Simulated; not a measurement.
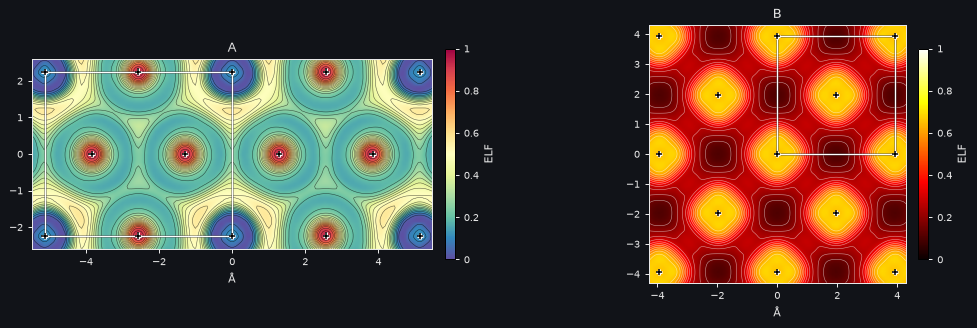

The electron localisation function of 2 systems, each on a plane through atoms (crosses mark nuclei in the plane).

Method: DFT r2SCAN, scalar-relativistic, plane waves, PAW.

System 1: Pt, the (010) plane of the conventional cell. Space group Fm-3m.

System 2: AlCu₃, the (100) plane of the conventional cell. Space group Pmmn; a cell that goes back to a database of computed crystals (as listed there, or changed since), not necessarily the ambient phase; computed without spin polarisation.

Which map belongs to which system?

Panel A is system 2, AlCu₃: the plane holds Al and Cu. Cu–Cu (2.57 Å): the ELF is about 0.25 at the midpoint; no shared electron pair shows on this line. Panel B is system 1, Pt: the plane holds Pt. Pt–Pt (2.79 Å): the ELF is about 0.30 at the midpoint (no shared electron pair shows on this line).

Timing: of two timed runs behind this (r2SCAN cell relaxation), the shorter took 14 s of wall time and the longer 5.7 min, on 2 threads of Arm Neoverse V2 or Intel Xeon Platinum 8488C (Sapphire Rapids). The hosts were shared, so the times are rough. The program was a development build.
